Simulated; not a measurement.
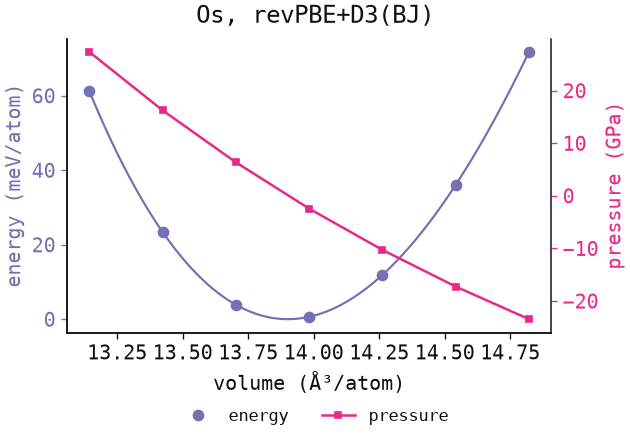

Figure. Energy and pressure against volume for Os, space group P6_3/mmc (No. 194).

A third-order Birch–Murnaghan fit gives V0 = 13.90 Å³/atom, B0 = 427 GPa and B′ = 4.8. The energy is 61.30 meV/atom at volume 13.14 Å³/atom and 71.71 meV/atom at 14.82 Å³/atom; the lowest computed point is at volume 13.98 Å³/atom (0.62 meV/atom), in a single well. The pressure falls from 27.35 GPa at volume 13.14 Å³/atom to −23.47 GPa at 14.82 Å³/atom, and changes sign near 13.90 Å³/atom.

Method: plane-wave DFT, no spin polarisation; energies at scaled volumes of the given cell, shape and fractions fixed, counted from the fit's minimum, third-order Birch-Murnaghan fit. Level: revPBE with D3(BJ).

k mesh 11×11×6; occupations Fermi–Dirac; smearing width 0.05 eV; potentials built-in PAW; wave cutoff 420 eV; density cutoff 1680 eV.

Cell as given: a = 2.734 Å, b = 2.734 Å, c = 4.320 Å, α = 90.00°, β = 90.00°, γ = 120.00°; 2 atoms.

Note: the functional was run on potentials made for another functional; the atomic fractions, and in a volume scan the shape, are frozen while scaling, which makes layered, chain and framework solids too stiff.

Time and hardware: the revPBE+D3(BJ) equation of state behind this (2 atoms in its input) took 6.6 s of wall time on 2 threads of Arm Neoverse V2. The host was shared, and the program was a development build.
